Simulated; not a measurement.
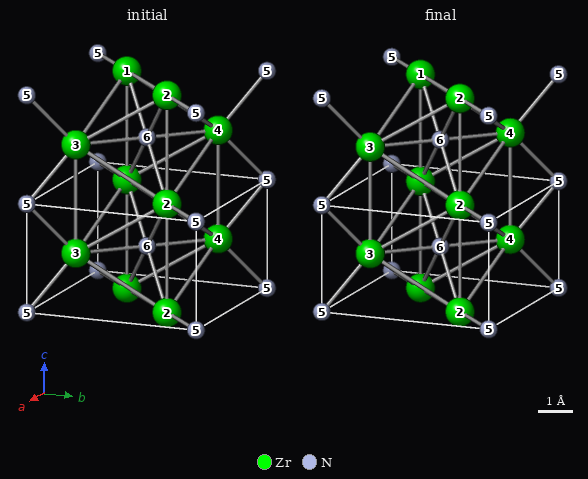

The structure of solid Zr2N (set up in P4_2/mnm) before (left) and after (right) a relaxation, at one scale.

The picture is a ball-and-stick view of the cell of the calculation, repeated 1 × 1 × 2 with one cell outlined, seen slightly off an axis.

Case: relaxed functional: LDA.

Level of theory: DFT LDA, scalar-relativistic, plane waves, PAW. Set-up: plane-wave cutoff 420 eV; k-point mesh 8 × 8 × 10; occupations gaussian; smearing width 0.1 eV; no spin polarisation; cell and atoms relaxed; force threshold 0.01 eV/Å; at most 60 steps.

**What changed between the two?**

The atoms keep their places relative to the cell (all moves are under 0.005 Å). The volume changes by −4.6 %, with a = b 5.413 → 5.333 Å (−1.5 %), c 3.308 → 3.251 Å (−1.7 %). Among the contacts that change: Zr1–Zr1 3.308 → 3.251 Å, Zr1–Zr3 3.211 → 3.161 Å, Zr1–Zr2 3.121 → 3.076 Å, Zr1–N6 2.274 → 2.238 Å. The space group stays P4_2/mnm (No. 136). After 4 accepted moves (7 points after the start) the energy has fallen by 20.9 meV per atom. The largest force component goes from 0.066 to under 0.0001 eV/Å. Pressure: −8.59 GPa at the start and 0.00 GPa at the end. The line search rejected the trial step at point 1 of the run, counted from 0. The SCF was repeated twice at an unchanged geometry on a basis and grid sized afresh for the cell, which shifted the energy by 0.9 meV per atom at most.

Cost: the LDA cell relaxation behind this (6 atoms in its input) needed 2 min of wall time on one thread of Arm Neoverse V2, with a peak memory of 0.5 GiB. Launch command: `dft run input.yaml --threads 1 --pin off --max-ram 2560MiB --backend cpu --events-out ev --progress --plain --runs-dir out`. The host was shared with other jobs. The program was a development build.
